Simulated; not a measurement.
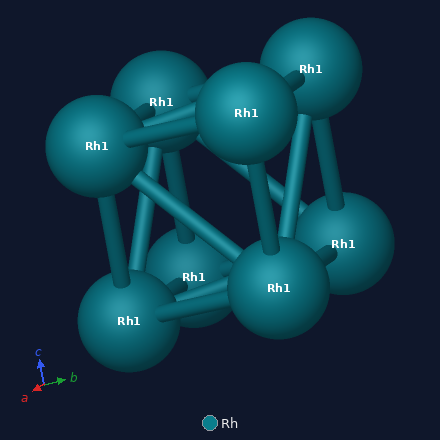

The system is Rh (Fm-3m, No. 225; 1 atom in the cell); the picture shows the reference structure. 
- The energy is mapped over two homogeneous strains (x, y and z along the cube axes).
- The first coordinate is: engineering shear strain xy; the second: equal normal strain along x and y.
- Nothing is relaxed (symmetry fixes all fractional coordinates).
- The grid has 7 × 7 points; 28 points were computed and 21 follow by symmetry.
- Points are written as (first, second).
- All energies are given in meV/atom relative to the lowest grid point.
- Computed with an electronic-structure code, DFT LDA, scalar-relativistic, plane waves, PAW. Settings: cutoff 420 eV, k-mesh 20×20×20, gaussian smearing 0.15 eV, no spin polarisation.

Its coordinates:

```
CELL_PARAMETERS angstrom
0.00000 1.87704 1.87704
1.87704 0.00000 1.87704
1.87704 1.87704 0.00000
ATOMIC_POSITIONS crystal
Rh 0.00000 0.00000 0.00000
```

Range: engineering shear strain xy from −30 to 30 %; equal normal strain along x and y from −4.00 to 4.00 %.

> Predict the map.

The lowest grid point is at (0 %, 0.00 %). No other kind of well shows on this grid. The highest grid point, (−30 %, −4.00 %), lies 1492 meV/atom above the lowest. Round the minimum the two coordinates are nearly uncoupled.

| second ↓, first → | −30 | −20 | −10 | 0 | 10 | 20 | 30 |
| --- | --- | --- | --- | --- | --- | --- | --- |
| 4.00 | 588 | 296 | 136 | 84 | 136 | 296 | 588 |
| 2.67 | 651 | 299 | 103 | 39 | 103 | 299 | 651 |
| 1.33 | 744 | 324 | 88 | 10 | 88 | 324 | 744 |
| 0.00 | 869 | 375 | 93 | 0 | 93 | 375 | 869 |
| −1.33 | 1032 | 453 | 121 | 11 | 121 | 453 | 1032 |
| −2.67 | 1239 | 566 | 175 | 47 | 175 | 566 | 1239 |
| −4.00 | 1492 | 714 | 260 | 110 | 260 | 714 | 1492 |

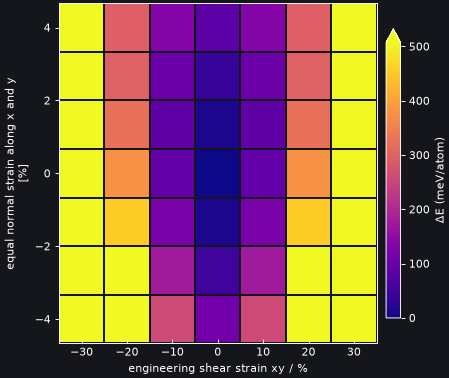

Drawn: one coloured cell a grid point, one colour for all values above the top of the scale.

Each point was launched as `dft run input.yaml --threads 1 --pin off --max-ram 2048MiB --backend cpu --events-out ev --progress --plain --runs-dir out`. Time for the 28 points that were run: 9.5 min on 1 thread of Arm Neoverse N1, on a shared host.

PAW datasets: the set soft_1.
